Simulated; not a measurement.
## Electronic structure of LiZn24S24 (cell charge +1, with a compensating background) (cell with a defect) in real space

LiZn24S24 (cell charge +1, with a compensating background) (cell with a defect), 49 atoms, a = 9.94 Å, b = 9.94 Å, c = 9.94 Å, α = 84.08°, β = 84.08°, γ = 84.08°.

Theory: DFT PBE, scalar-relativistic, plane waves, PAW.

In a PAW calculation such maps are meaningful between the atoms, not at the nuclei.

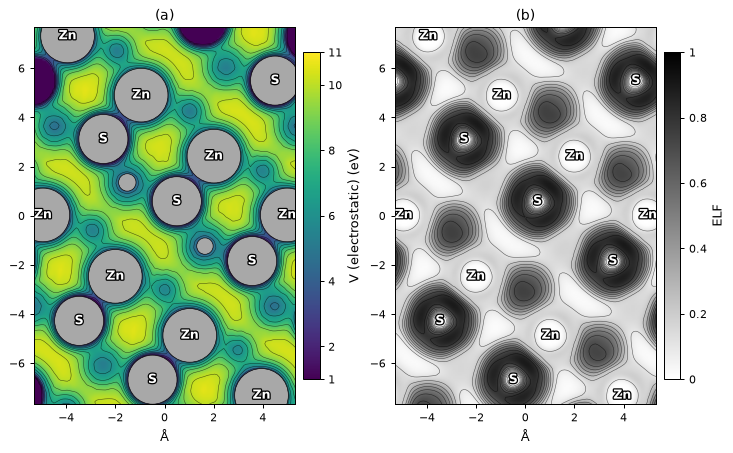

Figure 1. (a) electrostatic potential energy of an electron; (b) electron localisation function on the (101̄) plane of the calculation cell. Grey discs cover the atomic cores in the potential map.

What does the map show?

Answer.
- The plane passes through Zn and S nuclei.
- Zn–S (2.36 Å): the ELF peaks at about 0.90 in the valence shell of S, 0.8 Å from its nucleus, and is about 0.55 at the midpoint.
- Zn–S (2.38 Å): the ELF peaks at about 0.90 in the valence shell of S, 0.8 Å from its nucleus, and is about 0.55 at the midpoint.
- Outside the cores the potential energy rises away from the atoms and is highest about 2.1 Å from the nearest atoms; its zero is arbitrary.

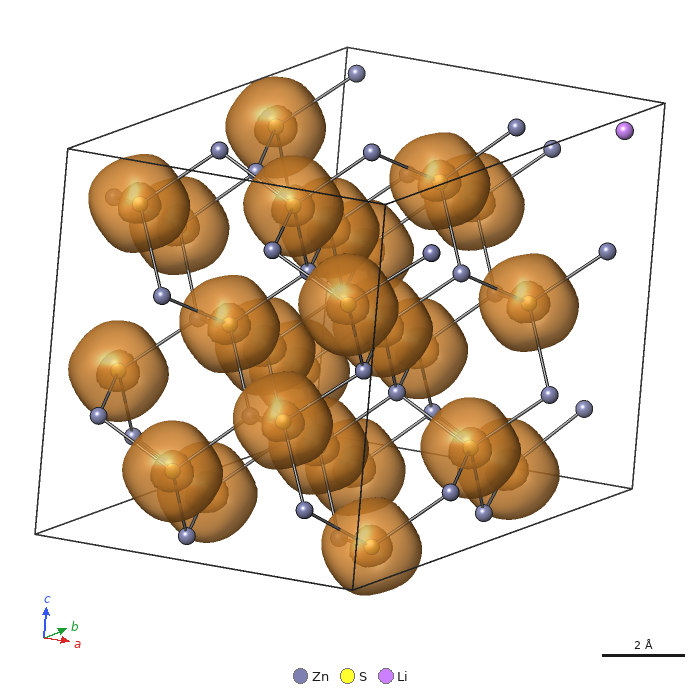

Figure 2. Isosurface of the electron localisation function at 0.65 (orange), seen at an oblique angle. Core shells and regions of very low density are left out. Sticks mark near contacts.

Where are the electrons localised?

Answer. The surface consists of 24 regions wrapped around S (the valence shell of each), counted in one cell of 49 atoms. Any copies at cell faces, edges or corners count once.


Zn–S (2.29 Å): the ELF peaks at about 0.90 in the valence shell of S, 0.8 Å from its nucleus, and is about 0.60 at the midpoint. Li–S (2.47 Å): the ELF peaks at about 0.85 in the valence shell of S, 0.9 Å from its nucleus, and falls to about 0.05 next to Li (a closed-shell, largely ionic contact).

Does the calculation give a band gap?

Answer. It is gapped, with a Kohn–Sham gap of 3.1 eV at the computed k-points (the band edges may lie off the mesh, which would make the gap smaller).

Cost: a run of the PBE relaxation behind this (49 atoms in its input) took 80 s of wall time on 4 threads of Arm Neoverse V1, with a peak memory of 2.6 GiB. Launch command: `dft run input.yaml --threads 4 --pin off --max-ram 6144MiB --backend cpu --events-out ev --progress --plain --runs-dir out`. The host was shared, so the time is rough. The program was a development build.
